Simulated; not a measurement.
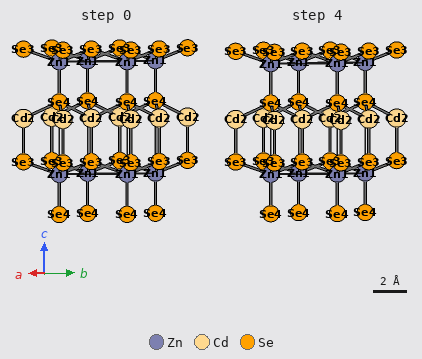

The structure of a crystal of ZnCdSe2 (built on the database structure type) before (left) and after (right) a relaxation, at one scale.

The picture is a ball-and-stick view of the cell of the calculation, seen from a free direction.

Method: DFT, PBEsol, plane waves, PAW.

The input:
```yaml
crystal:
  lattice:
    - [4.2045038562, 0.0, 0.0]
    - [-2.1022519281, 3.6412071498, 0.0]
    - [0.0, 0.0, 6.9455782135]
  atoms:
    - { symbol: Zn, position: [0.0, 0.0, 0.000490006] }
    - { symbol: Cd, position: [0.6666666667, 0.3333333333, 0.4944758839] }
    - { symbol: Se, position: [0.6666666667, 0.3333333333, 0.1095956513] }
    - { symbol: Se, position: [0.0, 0.0, 0.6434384588] }
kpoints:
  mp_grid: { grid: [6, 6, 4] }
hamiltonian:
  xc: pbesol
scf:
  occupations: { method: fermi_dirac, width: 0.02 }
relax:
  f_tol: 0.005
  cell: {}
```

Launched with:
```bash
dft run input.yaml --threads 2 --pin off --max-ram 2211MiB --backend cpu --events-out ev --progress --plain --runs-dir out
```

### Summarise the run.

Cd2 moves most relative to the cell: 0.007 Å along −c. By element the largest moves are Cd 0.007 Å, Zn 0.005 Å, Se 0.004 Å. The drawn cell changes as follows: a = b 4.205 → 4.126 Å (−1.9 %), c 6.946 → 6.827 Å (−1.7 %); the volume changes by −5.3 %. Among the contacts that change: Cd2–Se3 2.673 → 2.623 Å, Zn1–Se3 2.543 → 2.494 Å, Cd2–Se4 2.639 → 2.594 Å, Zn1–Se4 2.480 → 2.438 Å. The space group stays P3m1 (No. 156). Over 3 accepted moves (4 points after the start) the energy falls by 13.0 meV per atom. Largest force component: 0.038 eV/Å at the start, 0.0029 eV/Å at the end. The pressure goes from −2.78 to −0.02 GPa. The SCF was repeated once at an unchanged geometry on a basis and grid sized afresh for the cell, which shifted the energy by 0.3 meV per atom at most.

The PBEsol relaxation behind this (4 atoms in its input) needed 19 s (wall time) on 2 threads of Arm Neoverse V2, with a peak memory of 0.41 GiB. The host was shared, and the program was a development build.
